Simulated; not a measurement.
A periodic structure is given below.

Space group P6/mmm (No. 191). a = 4.568 Å, b = 4.568 Å, c = 2.825 Å, α = 90.00°, β = 90.00°, γ = 120.00°
```csv
atom,site,symmetry,x,y,z
Ti,1a,6/mmm,0.0000,0.0000,0.0000
Ti,2d,-6m2,0.3333,0.6667,0.5000
```

Question: Work out the structure from the coordinates.

Answer: The element is titanium. It takes space group P6/mmm (No. 191) on a primitive hexagonal lattice. Its structure type: ω phase (AlB₂-like). The cell holds three atoms. By contacts within bonding range, the coordination numbers are Ti 2 to 5 (mean 4.0). Some metal-metal contacts may not be counted.

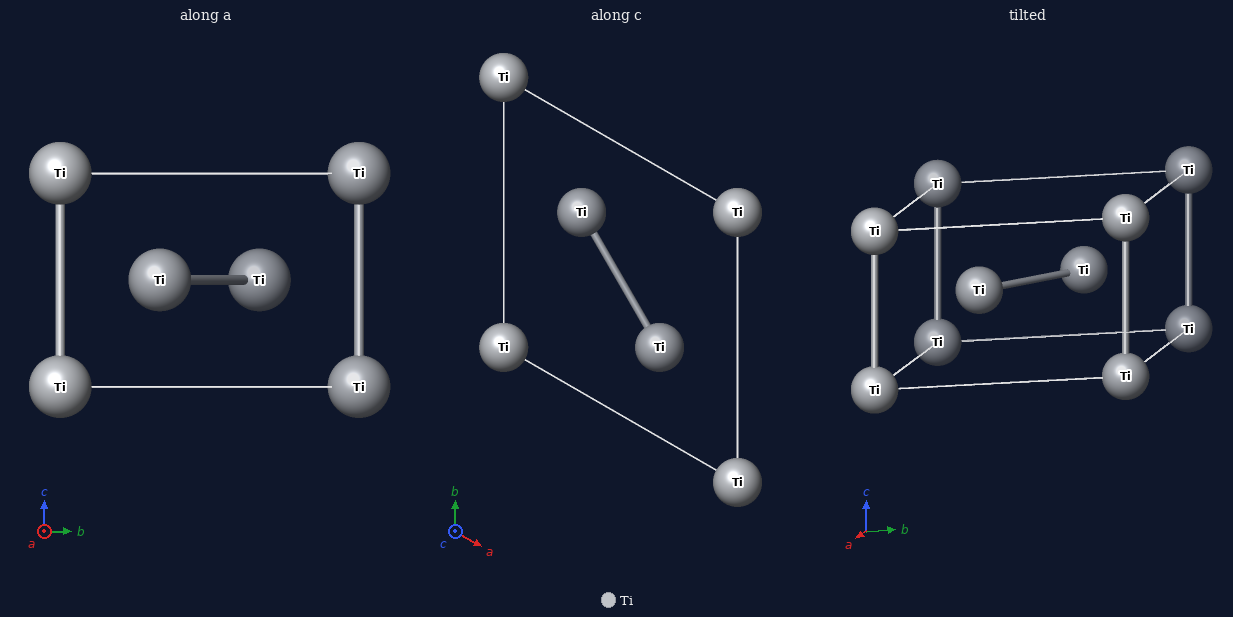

The crystal in a ball-and-stick representation, seen along the a axis, along the c axis and slightly off an axis. The edges of the conventional unit cell are marked. Colours: titanium light grey.

The structure was taken from a structure listed in the Materials Project. Earlier steps of the study, as a rule a relaxation of our own, may have changed the cell and positions, so they can lie some per cent off the listed ones. It was set up as input for a calculation with the program.
